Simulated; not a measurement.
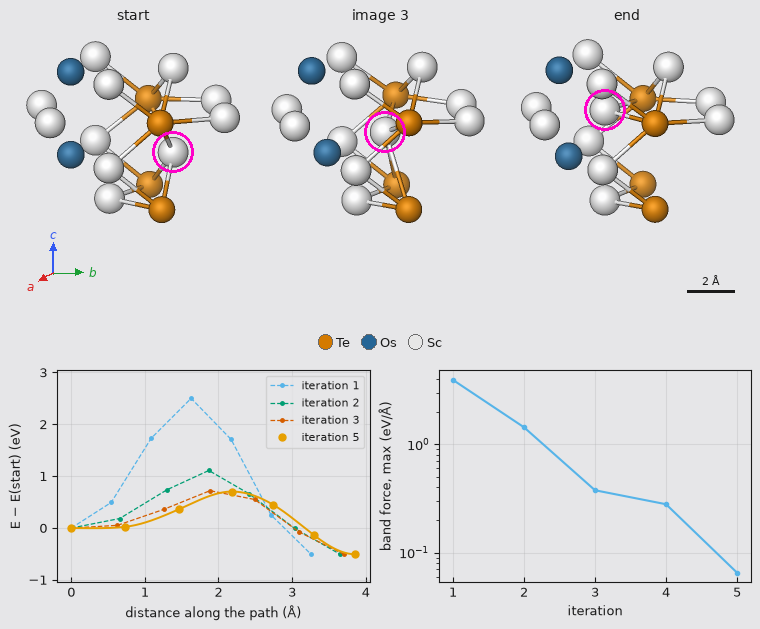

A nudged-elastic-band calculation for a defect cell of composition Sc$_{11}$Te$_{4}$Os$_{2}$ with a Sc vacancy (17 atoms in the cell). Images are numbered from 0 (start) to 6 (end). The plot follows the band through its iterations. Style: ball-and-stick. Shown: the atoms within 4.7 Å of the middle of the path, slightly off an axis. The moving atom is ringed, with any periodic copies. Bonds to atoms that aren't drawn are left out.

Theory: DFT, PAW plane waves, PBE.

Input file:
```yaml
crystal:
  lattice:
    - [7.55131584, 1.06e-06, 0.0]
    - [-3.775657, 6.53963188, 0.0]
    - [0.0, 0.0, 7.651312]
  atoms:
    - { symbol: Te, position: [0.33516994, 0.67096501, -0.00585687] }
    - { symbol: Te, position: [0.66642751, 0.3328671, 0.00040021] }
    - { symbol: Os, position: [-0.00148392, 0.00163384, 0.24951671] }
    - { symbol: Sc, position: [0.61357132, 0.0052774, 0.25298462] }
    - { symbol: Sc, position: [0.38803599, 0.3854854, 0.25027117] }
    - { symbol: Sc, position: [0.0030588, 0.61431895, 0.24930808] }
    - { symbol: Sc, position: [0.2327521, -0.00368529, 0.00047711] }
    - { symbol: Sc, position: [0.76980702, 0.76726426, 0.0004055] }
    - { symbol: Sc, position: [0.00142899, 0.24126099, -0.00446145] }
    - { symbol: Te, position: [0.32777808, 0.66623228, 0.50072165] }
    - { symbol: Te, position: [0.66922092, 0.33451232, 0.50082857] }
    - { symbol: Os, position: [-0.00032631, 0.00175831, 0.74995146] }
    - { symbol: Sc, position: [0.61115445, 0.00193191, 0.75107703] }
    - { symbol: Sc, position: [0.38879832, 0.38957645, 0.74703573] }
    - { symbol: Sc, position: [0.0005851, 0.60893, 0.75036395] }
    - { symbol: Sc, position: [0.2399158, 0.00471006, 0.50096832] }
    - { symbol: Sc, position: [0.76068032, 0.76093012, 0.49319096] }
kpoints:
  mp_grid: { grid: [2, 2, 2] }
magnetization:
  spin_polarized: false
scf:
  occupations: { method: fermi_dirac, width: 0.05 }
hamiltonian:
  pseudopotentials: { kind: paw }
  xc: pbe
basis:
  ecutwfc: 420
neb:
  images: 5
  relax_end_points: true
  climbing: true
  f_tol: 0.1
  max_iterations: 40
  order_check: false
  final_atoms:
    - { symbol: Te, position: [0.33516994, 0.67096501, -0.00585687] }
    - { symbol: Te, position: [0.66642751, 0.3328671, 0.00040021] }
    - { symbol: Os, position: [-0.00148392, 0.00163384, 0.24951671] }
    - { symbol: Sc, position: [0.61357132, 0.0052774, 0.25298462] }
    - { symbol: Sc, position: [0.38803599, 0.3854854, 0.25027117] }
    - { symbol: Sc, position: [0.00388421, 0.24357393, 0.50151749] }
    - { symbol: Sc, position: [0.2327521, -0.00368529, 0.00047711] }
    - { symbol: Sc, position: [0.76980702, 0.76726426, 0.0004055] }
    - { symbol: Sc, position: [0.00142899, 0.24126099, -0.00446145] }
    - { symbol: Te, position: [0.32777808, 0.66623228, 0.50072165] }
    - { symbol: Te, position: [0.66922092, 0.33451232, 0.50082857] }
    - { symbol: Os, position: [-0.00032631, 0.00175831, 0.74995146] }
    - { symbol: Sc, position: [0.61115445, 0.00193191, 0.75107703] }
    - { symbol: Sc, position: [0.38879832, 0.38957645, 0.74703573] }
    - { symbol: Sc, position: [0.0005851, 0.60893, 0.75036395] }
    - { symbol: Sc, position: [0.2399158, 0.00471006, 0.50096832] }
    - { symbol: Sc, position: [0.76068032, 0.76093012, 0.49319096] }
```

Launched with:
```bash
dft run input.yaml --threads 4 --pin off --max-ram 8192MiB --backend cpu --events-out ev --progress --plain --runs-dir out
```

Q: How did the profile develop, and is the result final?

A: The run is converged, with reservations. The band converged in 5 iterations. The largest component of the band force went from 3.9 to 0.065 eV/Å. The climbing image converged on the top of the path. Its curvatures weren't checked. The force threshold of 0.1 eV/Å is loose, so the barrier is approximate. The first iteration put the highest image at 2.50 eV. The highest point, image 3, lies 0.70 eV above the start and 1.21 eV above the end; the end is at −0.50 eV relative to the start.

Limits of the set-up: the cell has an odd number of electrons but was run without spin polarisation; the k-point mesh may be coarse for a cell with partly filled bands; the periodic images lie only 7.6 Å apart, so the values are limited by the cell's size.

Cost: 3.1 min on 4 threads of INTEL(R) XEON(R) PLATINUM 8581C CPU @ 2.30GHz (Emerald Rapids) (shared host), peak memory 2.9 GiB.
